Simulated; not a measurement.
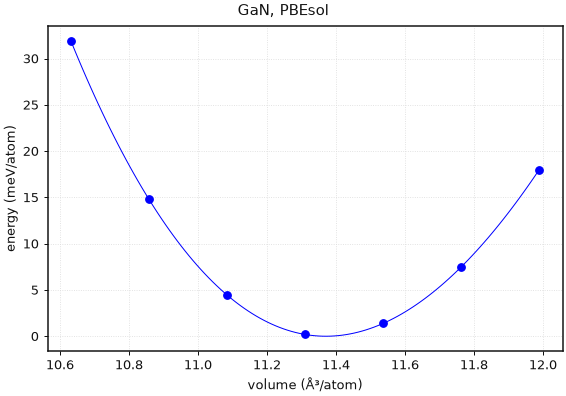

The plot gives the computed energy against volume for GaN, space group P6_3mc (No. 186).

Structure:
```yaml
crystal:
  lattice:
    - [3.18000, 0.00000, 0.00000]
    - [-1.59000, 2.75396, 0.00000]
    - [0.00000, 0.00000, 5.16600]
  atoms:
    - { symbol: Ga, position: [0.66667, 0.33333, 0.50000] }
    - { symbol: Ga, position: [0.33333, 0.66667, 0.00000] }
    - { symbol: N, position: [0.66667, 0.33333, 0.87500] }
    - { symbol: N, position: [0.33333, 0.66667, 0.37500] }
```

Computed with an electronic-structure code: all-electron LAPW DFT, no spin polarisation; energies at scaled volumes of the given cell, shape and fractions fixed, counted from the fit's minimum, third-order Birch-Murnaghan fit. Level: PBEsol.

- k mesh: 10×10×5
- occupations: Fermi–Dirac
- smearing width: 0.05 eV
- potentials: all electron LAPW, scalar relativistic
- program settings: basis error eV/atom 0.001

From this curve and the settings, what does the calculation give for the pressure at the same points?

The pressure falls from 14.69 GPa at volume 10.63 Å³/atom to −8.88 GPa at 11.99 Å³/atom, and changes sign near 11.37 Å³/atom.

```json
{"volume (Å³/atom)": "10.63", "pressure (GPa)": "14.69"}
{"volume (Å³/atom)": "10.86", "pressure (GPa)": "9.64"}
{"volume (Å³/atom)": "11.08", "pressure (GPa)": "5.10"}
{"volume (Å³/atom)": "11.31", "pressure (GPa)": "1.02"}
{"volume (Å³/atom)": "11.54", "pressure (GPa)": "-2.64"}
{"volume (Å³/atom)": "11.76", "pressure (GPa)": "-5.93"}
{"volume (Å³/atom)": "11.99", "pressure (GPa)": "-8.88"}
```

Note: the atomic fractions, and in a volume scan the shape, are frozen while scaling, which makes layered, chain and framework solids too stiff.

Timing: the PBEsol equation of state behind this (4 atoms in its input) took 5.4 min (wall time) on 2 threads of AMD EPYC 7R43 (Zen 3). The host was shared with other jobs. The program was a development build.
